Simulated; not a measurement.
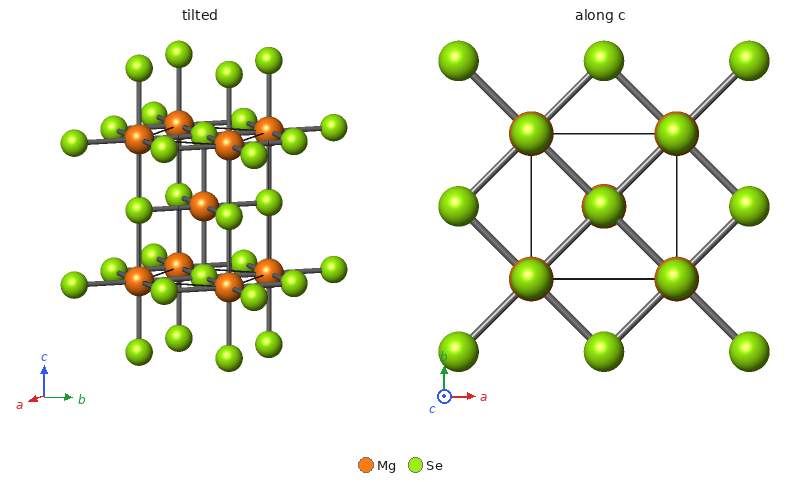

We look at a ball-and-stick model of the crystal slightly off an axis and along the c axis. Lines trace the edges of the conventional unit cell. Some atoms of the next cells are drawn as well.

MgSe, space group I4/mmm (No. 139), a = 3.82 Å, b = 3.82 Å, c = 5.58 Å, α = 90.00°, β = 90.00°, γ = 90.00°.

The numbers come from DFT PBE, scalar-relativistic, plane waves, PAW, using a kinetic-energy cutoff of 420 eV, k-points about 0.21 Å⁻¹ apart, Gaussian smearing of 0.02 eV, no spin polarisation.

Is it conducting or gapped at this level?

Answer. A semiconductor at this level, with a gap of 1.68 eV.

Give the pressure and its sign.

Answer. The computed pressure is 1.9 GPa (compressed: it would expand). The stress isn't hydrostatic: its largest component is 2.9 GPa in size.

The model was built from a structure listed in the Materials Project. Later steps of the study changed the cell or its atoms. It went into a calculation with the program.

Cost: the run behind this (4 atoms in its input, 3 SCF iterations) took 30 s on one thread of Arm Neoverse N1. Command: `dft run input.yaml --threads 1 --pin off --max-ram 1331MiB --backend cpu --events-out ev --progress --plain --runs-dir out`. The host was shared, and the program was a development build.
